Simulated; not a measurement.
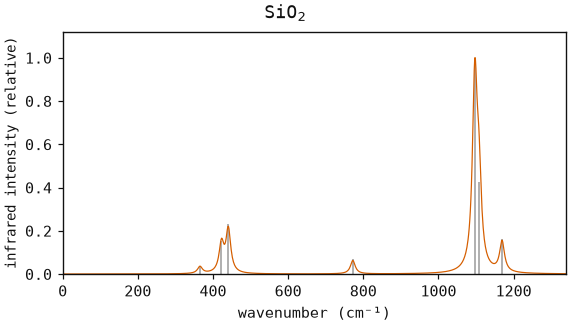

The figure shows the infrared spectrum of the zone-centre phonons for SiO₂, space group P6_322 (No. 182). Lines are broadened by Lorentzians of 15 cm⁻¹ full width; the spectrum is scaled to its strongest line. These are zero-field (TO) frequencies; inactive modes don't show. Modes with imaginary frequency are left out of the spectrum.

Starting cell:
```cif
data_structure
_symmetry_space_group_name_H-M 'P 1'
_symmetry_Int_Tables_number 1
_cell_length_a 5.0120
_cell_length_b 5.0120
_cell_length_c 8.5397
_cell_angle_alpha 90.000
_cell_angle_beta 90.000
_cell_angle_gamma 120.000
_cell_volume 185.78
loop_
_atom_site_label
_atom_site_type_symbol
_atom_site_fract_x
_atom_site_fract_y
_atom_site_fract_z
_atom_site_occupancy
Si1 Si 0.66667 0.33333 0.93703 1
Si2 Si 0.66667 0.33333 0.56297 1
Si3 Si 0.33333 0.66667 0.06297 1
Si4 Si 0.33333 0.66667 0.43703 1
O1 O 0.00000 0.41146 0.00000 1
O2 O 0.41146 0.41146 0.50000 1
O3 O 0.58854 0.00000 0.50000 1
O4 O 0.58854 0.58854 0.00000 1
O5 O 0.00000 0.58854 0.50000 1
O6 O 0.66667 0.33333 0.75000 1
O7 O 0.33333 0.66667 0.25000 1
O8 O 0.41146 0.00000 0.00000 1
```

How it was computed, with an electronic-structure code: infrared-active and silent optical phonons at the zone centre of an insulator with atoms at rest in the given cell, intensity summed over the level, zero macroscopic field, imaginary frequencies are negative; PAW. Level: LDA, no spin polarisation.

| setting | value |
| --- | --- |
| wave cutoff | 420 eV |
| k mesh | 6×6×4 |
| occupations | fixed |
| pressure | 0 GPa |

> Which are the strongest infrared lines?

The strongest infrared line is at 1096.8 cm⁻¹, followed by 1107.7 (43 % of it), 440.8 (23 % of it) and 1169.2 (16 % of it).

Run time: the LDA phonon run behind this needed 3.8 min of wall time on 4 threads of Arm Neoverse V1, with a peak memory of 2.5 GiB. The command was `dft run input.yaml --threads 4 --pin off --max-ram 12288MiB --backend cpu --events-out ev --progress --plain --runs-dir out`. The host was shared, so the time is rough. The program was a development build.
